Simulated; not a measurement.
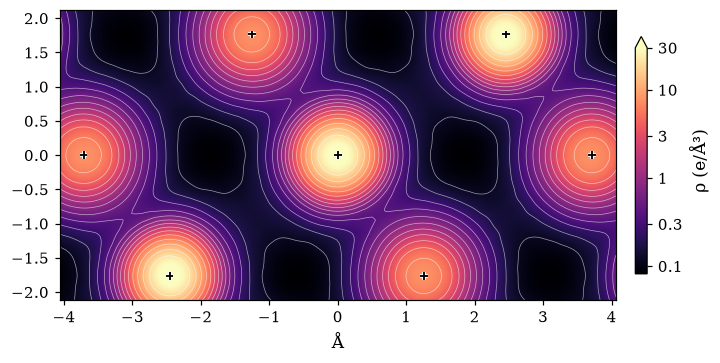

The valence electron density on a plane through atoms (crosses mark nuclei in the plane).

These are results of an electronic-structure code, Kohn-Sham DFT of a periodic cell, PBEsol, built-in PAW, not measurements.

Candidates:
A. Pt, a = 3.06 Å, b = 3.06 Å, c = 3.06 Å, α = 90.00°, β = 90.00°, γ = 90.00°. Space group Im-3m; a cell that goes back to a database of computed crystals (as listed there, or changed since), not necessarily the ambient phase; computed pressure about 20 GPa in this cell.
B. FeO, a = 5.24 Å, b = 3.05 Å, c = 3.07 Å, α = 90.16°, β = 124.72°, γ = 89.71°. Space group P-1; computed pressure about −9 GPa in this cell; spin-polarised.
C. TiAl, a = 2.89 Å, b = 2.89 Å, c = 4.06 Å, α = 90.00°, β = 90.00°, γ = 90.00°. Space group P4/mmm; computed pressure about −8 GPa in this cell.

> Which system is this?

Candidate B: FeO on the (111) plane of the cell of the magnetic structure, which holds Fe and O. Fe–O (2.17 Å): ρ is about 0.4 e/Å³ halfway.

Wall times: PBEsol cell relaxation, 3 s; PBEsol band structure (2 runs, 2 atoms), 1.5 to 12 s each. They ran on 2 threads of AMD EPYC 7R43 (Zen 3). The times give a sense of scale, and aren't a controlled comparison. The hosts were shared, so the times are rough. The program was a development build.
